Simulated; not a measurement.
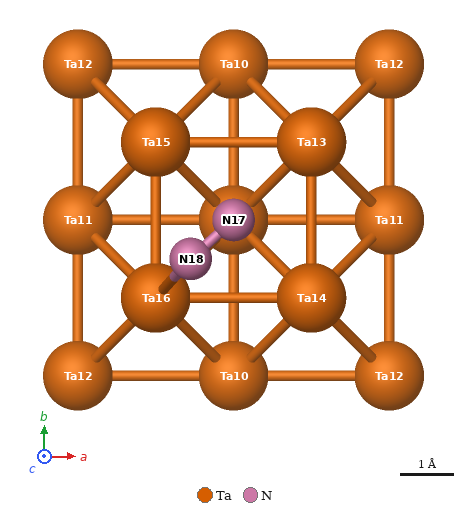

A slab of composition Ta8N (cut from the Fm-3m phase), before the constrained relaxation. A ball-and-stick model of the cell of the calculation, outlined in the plane, without the vacuum (origin shifted), seen along the c axis.

Case: 1 N2 a cell, flat, over a Ta atom of a lower plane. The slab is the (1 0 0) face of Ta with N2 on it. 8 atoms are held fixed.

Method: DFT PBE+D3(BJ), scalar-relativistic, plane waves, PAW.

Input file:
```yaml
crystal:
  lattice:
    - [5.9136804077, 0.0, 0.0]
    - [0.0, 5.9136804077, 0.0]
    - [0.0, 0.0, 24.272405277]
  atoms:
    - { symbol: Ta, position: [0.25, 0.25, 0.3295923872] }
    - { symbol: Ta, position: [0.25, 0.75, 0.3295923872] }
    - { symbol: Ta, position: [0.75, 0.25, 0.3295923872] }
    - { symbol: Ta, position: [0.75, 0.75, 0.3295923872] }
    - { symbol: Ta, position: [0.5, 0.5, 0.4157314301] }
    - { symbol: Ta, position: [0.5, 0.0, 0.4157314301] }
    - { symbol: Ta, position: [0.0, 0.5, 0.4157314301] }
    - { symbol: Ta, position: [0.0, 0.0, 0.4157314301] }
    - { symbol: Ta, position: [0.75, 0.75, 0.5076605309] }
    - { symbol: Ta, position: [0.75, 0.25, 0.5076605309] }
    - { symbol: Ta, position: [0.25, 0.75, 0.5076605309] }
    - { symbol: Ta, position: [0.25, 0.25, 0.5076605309] }
    - { symbol: Ta, position: [0.0, 0.0, 0.5911574277] }
    - { symbol: Ta, position: [0.0, 0.5, 0.5911574277] }
    - { symbol: Ta, position: [0.5, 0.0, 0.5911574277] }
    - { symbol: Ta, position: [0.5, 0.5, 0.5911574277] }
    - { symbol: "N", position: [0.75, 0.75, 0.7073387443] }
    - { symbol: "N", position: [0.6122515222, 0.6250064731, 0.7073387443] }
basis:
  ecutwfc: 420
kpoints:
  mp_grid: { grid: [3, 3, 1] }
hamiltonian:
  xc: pbe
  dispersion: d3bj
scf:
  occupations: { method: gaussian, width: 0.1 }
output:
  forces: true
  eigenvalues: true
  write_density: true
  write_potential: true
  elf: true
  volumetric_format: npy
relax:
  adjacent_minimum: "off"
  f_tol: 0.04
  max_steps: 100
  constraints: [{ sites: [0, 1, 2, 3, 4, 5, 6, 7] }]
efield:
  axis: 3
  dipole_correction: true
  ramp_width: 0.04
```

Launched with:
```bash
dft run input.yaml --threads 4 --pin off --max-ram 12288MiB --backend cpu --events-out ev --progress --plain --runs-dir out
```

### Where does the constrained relaxation end?

The energy falls by 1.252 eV per cell of the calculation in 21 accepted moves (24 points after the start). The largest force component left free by the constraints goes from 0.99 to 0.038 eV/Å. The line search rejected the trial steps at points 9, 21, 23 of the run, counted from 0. The atom that moves furthest is N17 (1.28 Å at 66° to the normal (+c side)). By element the largest moves are N 1.28 Å, Ta 0.52 Å. The cell stays as it was. Among the contacts that change: Ta16–N18 2.990 → 2.141 Å, Ta14–Ta15 4.182 → 3.460 Å, Ta13–Ta16 4.182 → 3.562 Å, Ta12–Ta16 2.912 → 3.479 Å. Bond angles that change, for instance: Ta16–N18–N17 109.3° → 177.0°. Cost: 4 min on 4 threads of Intel(R) Xeon(R) 6975P-C (Granite Rapids), on a shared host, peak memory 2.4 GiB.

The end point in the same view:

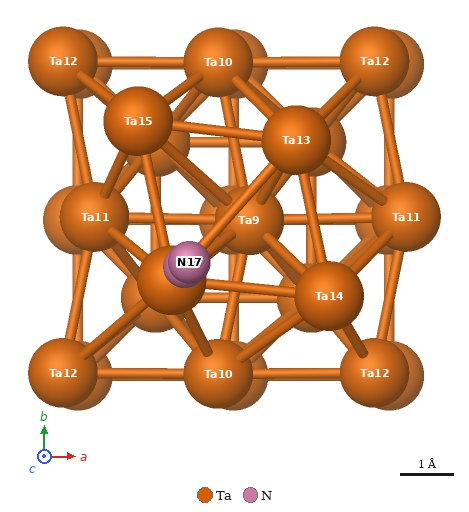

Limits of the set-up: the periodic images lie only 5.9 Å apart, so the values are limited by the cell's size.
